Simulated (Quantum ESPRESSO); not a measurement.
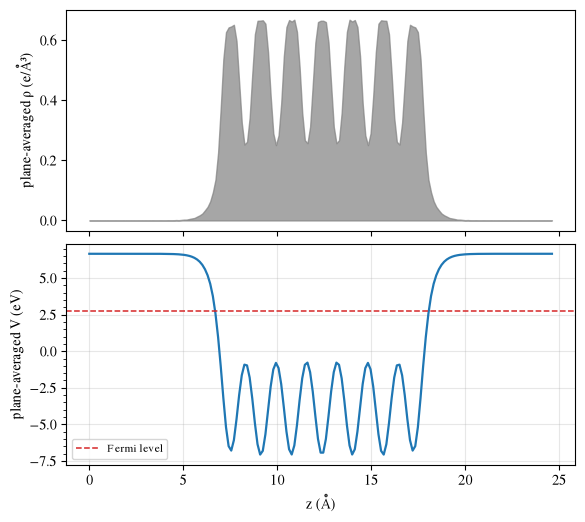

The picture shows: In (slab). Plane average of the electrostatic potential energy of an electron and of the valence charge density (pseudo) across the slab.

These are results of Kohn-Sham DFT of a periodic cell, PBE, PseudoDojo 0.4.1 SR PBE standard in Quantum ESPRESSO 7.5, not measurements.

Core electrons are replaced by pseudopotentials, and the valence fields are smoothed inside the atomic spheres.

```
CELL_PARAMETERS angstrom
3.25230 0.00000 0.00000
0.00000 4.94790 0.00000
0.00000 0.00000 24.75690
ATOMIC_POSITIONS crystal
In 0.50000 0.50000 0.30295
In 0.00000 0.00000 0.36863
In 0.50000 0.50000 0.43432
In 0.00000 0.00000 0.50000
In 0.50000 0.50000 0.56568
In 0.00000 0.00000 0.63137
In 0.50000 0.50000 0.69705
```

Q: How far above the Fermi level of the calculation is the vacuum level?

A: 3.9 eV.

Q: What are the slab's thickness and the vacuum gap?

A: The outermost nuclei are 9.8 Å apart, in 7 atomic planes; the rest of the cell's height, 15.0 Å, is vacuum.

Timing: the Quantum ESPRESSO run behind this took 8.5 min of wall time on 2 MPI ranks of Arm Neoverse V1. The host was shared, so the time is rough.
